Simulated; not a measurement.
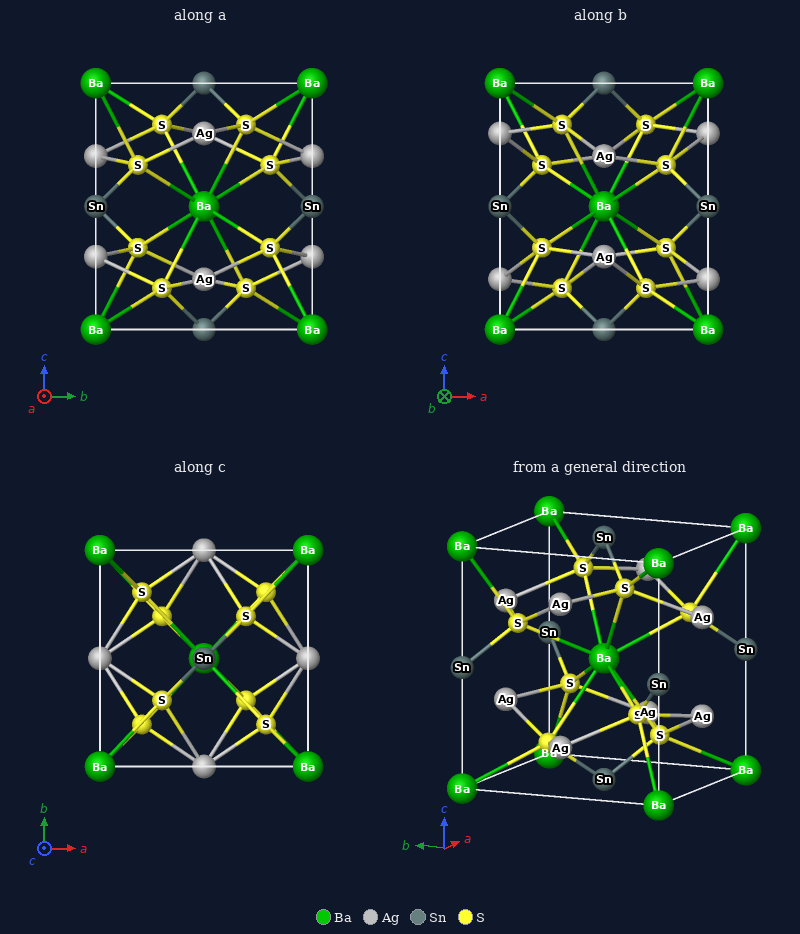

We look at a ball-and-stick model of the crystal along the a axis, along the b axis, along the c axis and from a general direction. The box is the conventional unit cell; atoms on or close to its faces, edges and corners are drawn wherever they repeat.

Edges and angles: a = 6.85 Å, b = 7.13 Å, c = 8.12 Å, α = 90.00°, β = 90.00°, γ = 90.00°.

### What is the formula unit?

BaAg2SnS4. The cell holds 2 Ba, 4 Ag, 2 Sn, 8 S, counting shared atoms by their share.

### Which of the Bravais lattices applies?

Body-centred orthorhombic.

### Identify the space group.

I222 (No. 23), with Ba on 2a, Ag on 4j, Sn on 2c and S on 8k.

### What is the coordination of S?

Each S has two Ba, two Ag and one Sn (about 3.3 Å to Ba, 2.5 to 2.8 Å to Ag, 2.4 Å to Sn).

### In how many dimensions do the bonds extend?

The bonds build a three-dimensional framework.

The structure comes from a structure as deposited in the Crystallography Open Database. Earlier steps of the study may have refined or changed the cell and positions. It was run through an electronic-structure code as a DFT input.

Time and hardware: the PBE single point behind this (16 atoms in its input) needed 6.3 s of wall time on 4 threads (processor not recorded). Launch command: `dft run input.yaml --threads 4 --pin off --max-ram 5120MiB --backend cpu --events-out ev --progress --plain --runs-dir out`. The program was a development build.
